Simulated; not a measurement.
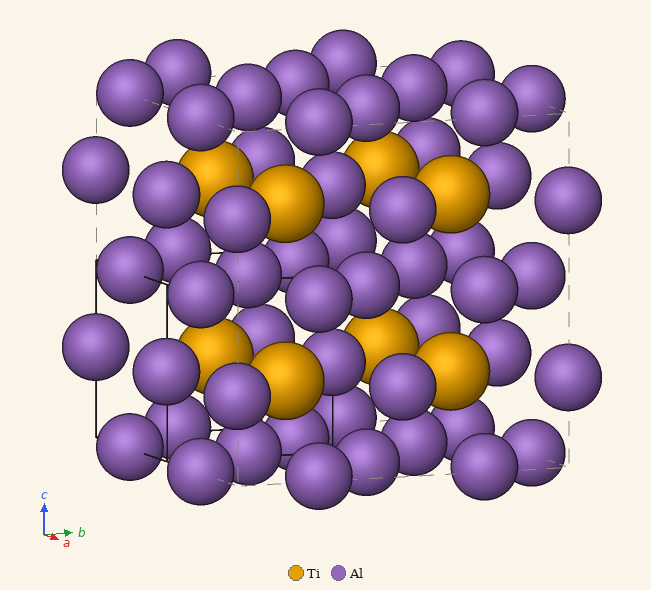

Spheres-only representation of a periodic structure, projected slightly off an axis. The picture spans 2×2×2 cells, one unit cell being drawn with solid lines. Cell: a = 3.838 Å, b = 3.792 Å, c = 3.765 Å, α = 90.33°, β = 89.96°, γ = 90.52°.

What can be read from this drawing?

Its composition is TiAl$_{3}$. The cell has no symmetry but its translations (space group P1). It is a distorted form of a primitive cubic structure, space group Pm-3m (No. 221) within 0.45 Å: Cu₃Au (L1₂) type. The cell comprises 1 formula unit: 1 Ti, 3 Al. Ti is coordinated by twelve Al in a distorted cuboctahedral arrangement at about 2.5 to 2.8 Å. Around each Al lie eight Al and four Ti in a distorted cuboctahedral arrangement (about 2.6 to 2.8 Å to Al, 2.5 to 2.8 Å to Ti).

Origin of the cell: a structure listed in the Materials Project. The cell was then strained or its atoms displaced on purpose. It went into a calculation with the program.

At this level of theory the cell isn't at rest (compressed, at 21 GPa and force components up to 1.1 eV/Å), so its distances can differ from those at equilibrium, the more so the softer the solid.

Time and hardware: the PBE single point behind this (4 atoms in its input) needed 15 s on one thread (processor not recorded). The command was `dft run input.yaml --threads 1 --pin off --max-ram 1331MiB --backend cpu --events-out ev --progress --plain --runs-dir out`. The program was a development build.
